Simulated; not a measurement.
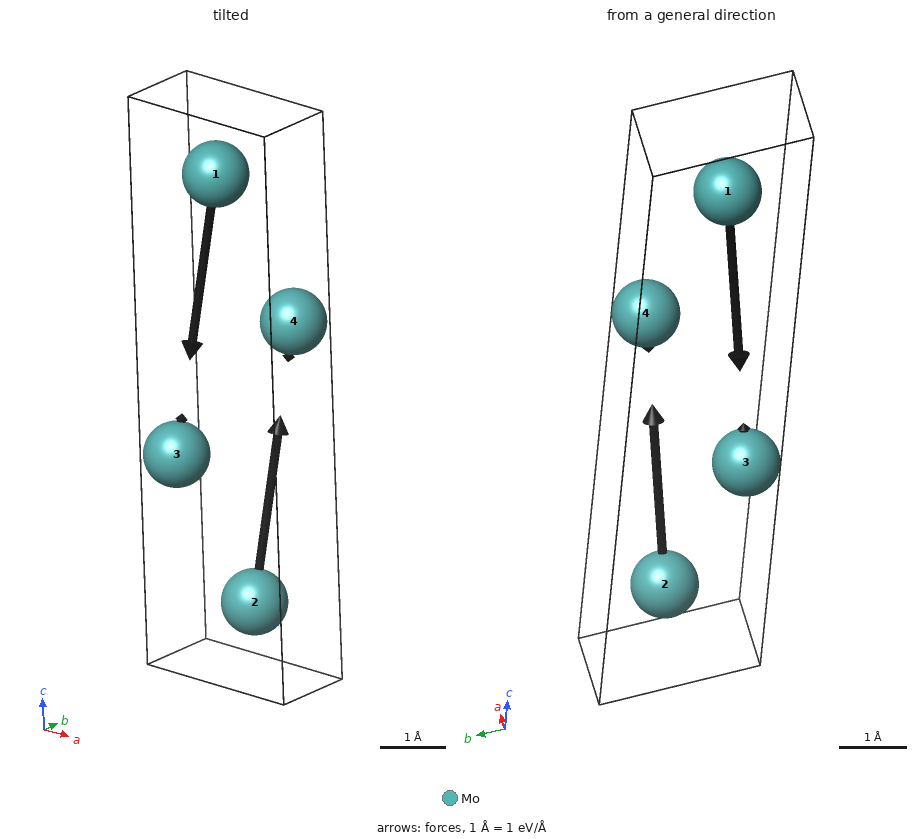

Shown here is a spheres-only view of the crystal, taken slightly off an axis and from a general direction. The outline marks the cell (the run's own, in a reduced setting). The arrows are the computed forces on the atoms.

System: Mo. The numbers come from an electronic-structure code, DFT PBEsol, scalar-relativistic, plane waves, PAW, using a kinetic-energy cutoff of 420 eV, k-points about 0.14 Å⁻¹ apart, Gaussian smearing of 0.15 eV, no spin polarisation.

**Do the forces show a relaxed structure?**

No. The atoms still feel forces of up to about 2.5 eV/Å, far above a usual threshold of 0.01 to 0.03 eV/Å.

**Where does the largest force act?**

Mo1 and Mo2, about 2.5 eV/Å.

Origin of the cell: a structure as deposited in the Crystallography Open Database. The cell was then strained or its atoms displaced on purpose. It was run through an electronic-structure code as a DFT input.

The PBEsol single point behind this (4 atoms in its input) needed 31 s of wall time on 2 threads of Arm Neoverse V2, with a peak memory of 0.89 GiB. The host was shared, so the time is rough. The program was a development build.
